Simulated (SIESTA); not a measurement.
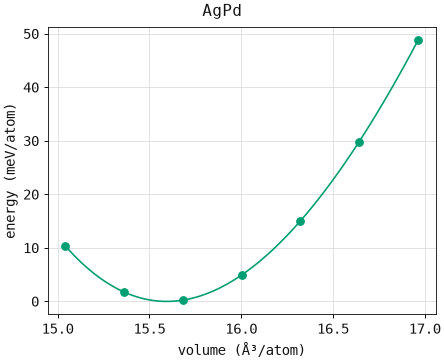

Plotted: energy against volume for AgPd, space group R-3m (No. 166).

Structure:
```
CELL_PARAMETERS angstrom
1.41194 0.81519 4.63436
-1.41194 0.81519 4.63436
0.00000 -1.63037 4.63436
ATOMIC_POSITIONS crystal
Ag 0.00000 0.00000 0.00000
Pd 0.50000 0.50000 0.50000
```

Computed with SIESTA 5.4.2: DFT in numerical atomic orbitals with pseudopotentials, no spin polarisation; energies at scaled volumes of the given cell, shape and fractions fixed, counted from the fit's minimum, third-order Birch-Murnaghan fit. Level: PBEsol.

```csv
setting,value
k mesh,11×11×11
occupations,Fermi–Dirac
smearing width,0.05 eV
potentials,"PseudoDojo 0.4 standard, converted to PSML, two zetas on semicore shells"
program settings,"basis DZP, mesh cutoff 800 Ry"
```

This calculation gives: equilibrium volume 15.59 Å³/atom and bulk modulus 157 GPa.

Now the level changes from PBEsol to PBE. Predict the effect.

The equilibrium volume rises from 15.59 to 16.56 Å³/atom (+6.2 %) and the bulk modulus falls from 157 to 125 GPa (−20 %).

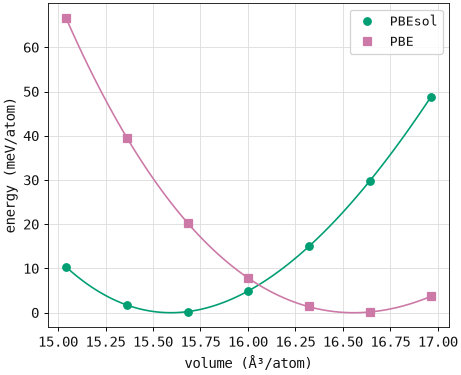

The two results together.

For both, limits of the calculation: mulliken charges of long orbitals; short basis over semicore shells; the atomic fractions, and in a volume scan the shape, are frozen while scaling, which makes layered, chain and framework solids too stiff.

V0 and the bulk modulus come from third-order Birch–Murnaghan fits.

Wall time of the runs with 2 atoms in the input: PBEsol single point (7 runs), 2.8 to 3.7 min each; PBE single point (7 runs), 3.2 to 4.1 min each; PBEsol equation of state, 22 min; PBE equation of state, 25 min. They ran on one thread of Arm Neoverse V1 or Intel Xeon Platinum 8488C (Sapphire Rapids). This isn't a like-for-like benchmark. The hosts were shared with other jobs.
